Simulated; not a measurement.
System: BaSi₂, space group P-3m1 (No. 164).

The given structure:
```cif
data_structure
_symmetry_space_group_name_H-M 'P 1'
_symmetry_Int_Tables_number 1
_cell_length_a 4.0470
_cell_length_b 4.0470
_cell_length_c 5.3300
_cell_angle_alpha 90.000
_cell_angle_beta 90.000
_cell_angle_gamma 120.000
_cell_volume 75.60
loop_
_atom_site_label
_atom_site_type_symbol
_atom_site_fract_x
_atom_site_fract_y
_atom_site_fract_z
_atom_site_occupancy
Ba1 Ba 0.00000 0.00000 0.00000 1
Si1 Si 0.33333 0.66667 0.43200 1
Si2 Si 0.66667 0.33333 0.56800 1
```

One of the inputs:
```
crystal:
  lattice:
    - [4.0469979176, 0.0, 0.0]
    - [-2.0234989588, 3.5048030057, 0.0]
    - [0.0, 0.0, 5.33]
  atoms:
    - { symbol: Ba, position: [0.0, 0.0, 0.0] }
    - { symbol: Si, position: [0.3333333333, 0.6666666667, 0.432] }
    - { symbol: Si, position: [0.6666666667, 0.3333333333, 0.568] }
kpoints:
  mp_grid: { grid: [12, 12, 8] }
  band_path:
    path:
      - [0.0, 0.0, 0.0]
      - [0.5, 0.0, 0.0]
      - [0.3333333333, 0.3333333333, 0.0]
      - [0.0, 0.0, 0.0]
      - [0.0, 0.0, 0.5]
      - [0.5, 0.0, 0.5]
      - [0.3333333333, 0.3333333333, 0.5]
      - [0.0, 0.0, 0.5]
      - [0.5, 0.0, 0.5]
    npoints: 14
scf:
  occupations: { method: fermi_dirac, width: 0.08 }
hamiltonian:
  xc: lda
  pseudopotentials: { kind: paw }
output:
  forces: true
  stress: true
  eigenvalues: true
  efg: { contact_densities: true }
  populations: true
  bader: true
  dos: { projected: true, de: 0.2, e_range: [-14, 8] }
  write_density: true
  write_potential: true
  elf: true
  volumetric_format: npy
```

Run as:
```bash
dft run input.yaml --threads 1 --pin off --max-ram 4096MiB --backend cpu --events-out ev --progress --plain --runs-dir out
```

Computed with an electronic-structure code: periodic Kohn-Sham DFT of a crystal at fixed atoms, scaled to the stated factor times the given cell; pressure positive in compression. Level: LDA.

method frozen-core PAW; relativity scalar; k mesh 12×12×8; occupations Fermi–Dirac; smearing width 0.08 eV; wave cutoff 420 eV; PAW set soft_2.

V(given) is 25.20 Å³/atom.

What does the calculation give for the pressure against V/V(given)? The V/V(given) takes the values 0.94, 0.98, 1.00, 1.01, 1.04.

The pressure falls from 0.962 GPa at V/V(given) 0.94 to −4.393 GPa at 1.04, and changes sign near 0.96. The volume at zero pressure from a fit of the pressures is 24.1 Å³/atom. The bulk modulus from that fit is 61.9 GPa.

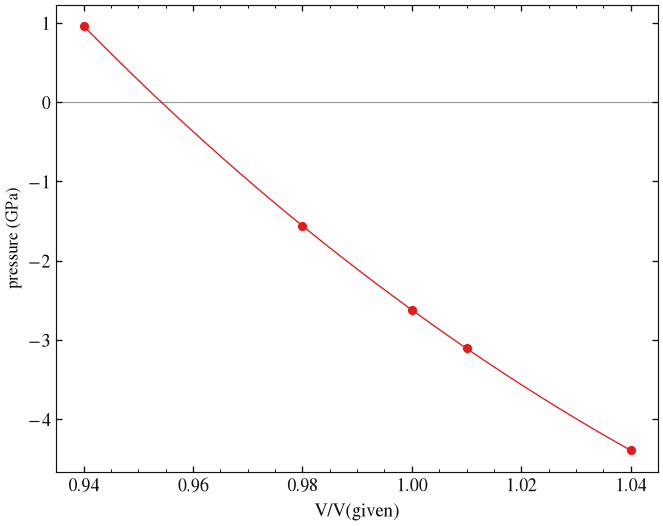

Keep in mind: PAW files made with PBE; field gradient without spin-orbit coupling on heavy atoms; no gap: field gradients move with the k mesh; no spin-orbit coupling on heavy atoms; the atomic fractions, and in a volume scan the shape, are frozen while scaling, which makes layered, chain and framework solids too stiff.

Timing: 5 timed runs behind this (inputs of 3 atoms) took 5.1 to 25 s of wall time each (median 5.8 s), on one thread of Intel Xeon 6975P-C (Granite Rapids). The hosts were shared, so the times are rough. The program was a development build.
